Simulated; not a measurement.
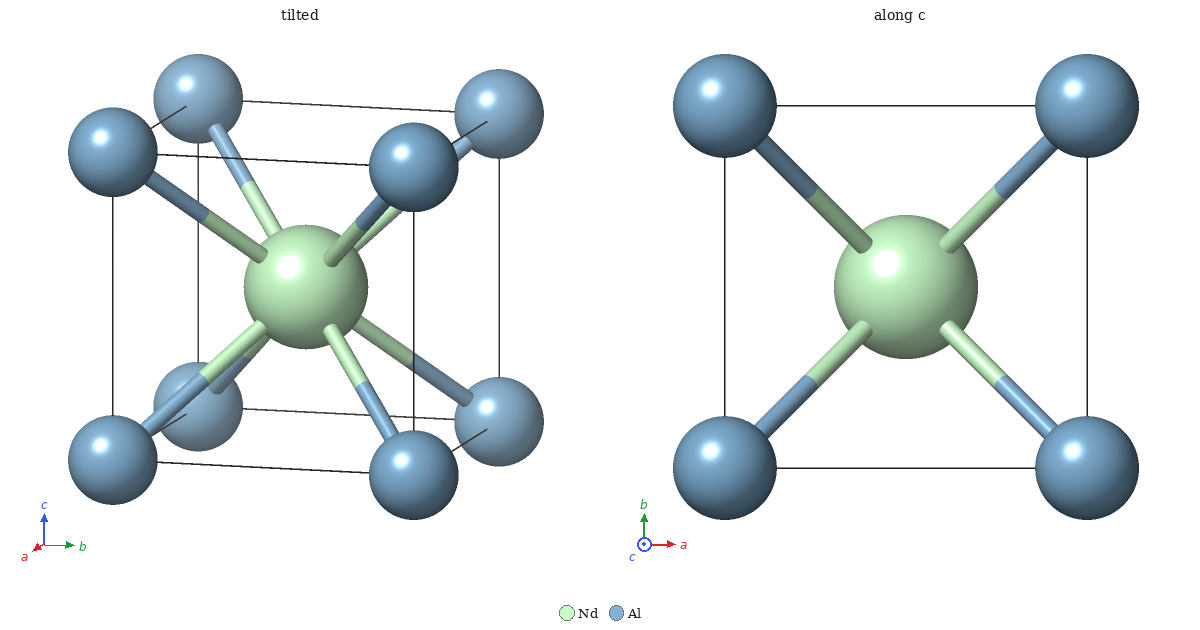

An orthographic ball-and-stick view of the structure, slightly off an axis and along the c axis. The frame is the conventional unit cell; atoms at its boundary are shown with their periodic copies.

Bonds shown: Al–Nd up to 3.62 Å (cut-off distances).

### What composition does the cell have?

NdAl. The cell holds 1 Nd, 1 Al, counting shared atoms by their share.

### To which lattice type does it belong?

Primitive cubic.

### Identify the structure type.

Caesium chloride (CsCl, B2) type.

### Which atoms are bonded to Nd?

Each Nd has eight Al in a cubic arrangement.

The initial geometry was a structure as deposited in the Crystallography Open Database. Earlier steps of the study may have refined or changed the cell and positions. It was run through an electronic-structure code as a DFT input.

At this level of theory the cell isn't at rest (stretched, at -5 GPa), so its distances can differ from those at equilibrium, the more so the softer the solid.

Timing: the run behind this (2 atoms in its input) took 5.2 s (wall time) on 2 threads of Intel Xeon Platinum 8488C (Sapphire Rapids), with a peak memory of 0.4 GiB. The host was shared, and the program was a development build.
